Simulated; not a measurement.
System: Si$_{23}$Ge$_{24}$P (cell charge −1, with a compensating background) (cell with a defect).

```yaml
crystal:
  lattice:
    - [3.94297, 6.82942, 6.50999]
    - [-7.88594, 0.00000, 6.50999]
    - [3.94297, -6.82942, 6.50999]
  atoms:
    - { symbol: P, position: [0.45854, 0.62520, 0.79187] }
    - { symbol: Si, position: [0.79139, 0.95805, 0.12472] }
    - { symbol: Si, position: [0.62487, 0.79148, 0.45733] }
    - { symbol: Si, position: [0.62482, 0.29067, 0.95821] }
    - { symbol: Si, position: [0.45817, 0.12453, 0.29184] }
    - { symbol: Si, position: [0.79165, 0.45841, 0.62423] }
    - { symbol: Si, position: [0.12400, 0.79154, 0.95815] }
    - { symbol: Si, position: [0.95851, 0.62484, 0.29119] }
    - { symbol: Si, position: [0.29089, 0.95832, 0.62508] }
    - { symbol: Si, position: [0.95786, 0.12518, 0.79150] }
    - { symbol: Si, position: [0.29174, 0.45756, 0.12498] }
    - { symbol: Si, position: [0.12559, 0.29226, 0.45893] }
    - { symbol: Si, position: [0.29189, 0.62548, 0.45834] }
    - { symbol: Si, position: [0.62469, 0.95822, 0.79056] }
    - { symbol: Si, position: [0.45723, 0.79135, 0.12489] }
    - { symbol: Si, position: [0.45881, 0.29167, 0.62522] }
    - { symbol: Si, position: [0.29144, 0.12521, 0.95864] }
    - { symbol: Si, position: [0.62531, 0.45811, 0.29187] }
    - { symbol: Si, position: [0.95854, 0.79197, 0.62478] }
    - { symbol: Si, position: [0.79155, 0.62389, 0.95802] }
    - { symbol: Si, position: [0.12477, 0.95857, 0.29163] }
    - { symbol: Si, position: [0.79190, 0.12497, 0.45810] }
    - { symbol: Si, position: [0.12500, 0.45855, 0.79214] }
    - { symbol: Si, position: [0.95830, 0.29144, 0.12524] }
    - { symbol: Ge, position: [0.33152, 0.49819, 0.66486] }
    - { symbol: Ge, position: [0.66615, 0.83282, 0.99948] }
    - { symbol: Ge, position: [0.50022, 0.66662, 0.33295] }
    - { symbol: Ge, position: [0.49995, 0.16628, 0.83355] }
    - { symbol: Ge, position: [0.33331, 0.00016, 0.16700] }
    - { symbol: Ge, position: [0.66727, 0.33329, 0.50034] }
    - { symbol: Ge, position: [0.99961, 0.66689, 0.83328] }
    - { symbol: Ge, position: [0.83366, 0.49998, 0.16683] }
    - { symbol: Ge, position: [0.16700, 0.83393, 0.49995] }
    - { symbol: Ge, position: [0.83350, 0.00033, 0.66664] }
    - { symbol: Ge, position: [0.16662, 0.33367, 0.00060] }
    - { symbol: Ge, position: [0.00051, 0.16718, 0.33384] }
    - { symbol: Ge, position: [0.16708, 0.50065, 0.33368] }
    - { symbol: Ge, position: [0.50028, 0.83664, 0.66389] }
    - { symbol: Ge, position: [0.33056, 0.66694, 0.00330] }
    - { symbol: Ge, position: [0.33398, 0.16701, 0.50042] }
    - { symbol: Ge, position: [0.16631, 0.00042, 0.83370] }
    - { symbol: Ge, position: [0.50037, 0.33298, 0.16709] }
    - { symbol: Ge, position: [0.83375, 0.66704, 0.49964] }
    - { symbol: Ge, position: [0.66997, 0.49723, 0.83361] }
    - { symbol: Ge, position: [0.99972, 0.83358, 0.16726] }
    - { symbol: Ge, position: [0.66691, 0.00059, 0.33305] }
    - { symbol: Ge, position: [0.00034, 0.33375, 0.66731] }
    - { symbol: Ge, position: [0.83392, 0.16639, 0.00024] }
```

Theory: DFT PBE, scalar-relativistic, plane waves, PAW.

Q: Predict the valence pseudo-density and electron localisation function between the atoms.

A: Si–Ge (2.43 Å): ρ is about 0.52 e/Å³ halfway; the ELF peaks at about 0.95 between the atoms; localised, covalent bonding.

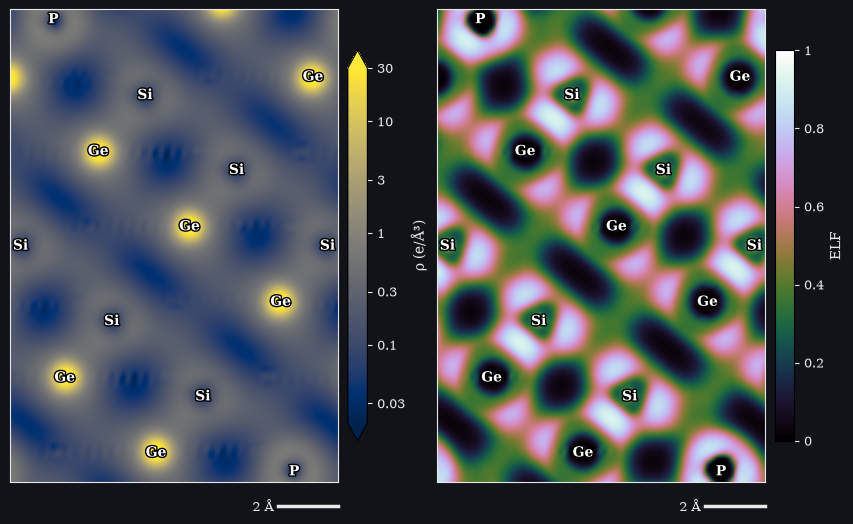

Computed valence pseudo-density and electron localisation function on the (101̄) plane of the calculation cell, in this order. 

In a PAW calculation such maps are meaningful between the atoms, not at the nuclei.

Cost: the PBE relaxation behind this (48 atoms in its input) needed 1.8 min of wall time on 4 threads of Arm Neoverse V2, with a peak memory of 2.8 GiB. Launch command: `dft run input.yaml --threads 4 --pin off --max-ram 6144MiB --backend cpu --events-out ev --progress --plain --runs-dir out`. The host was shared, so the time is rough. The program was a development build.
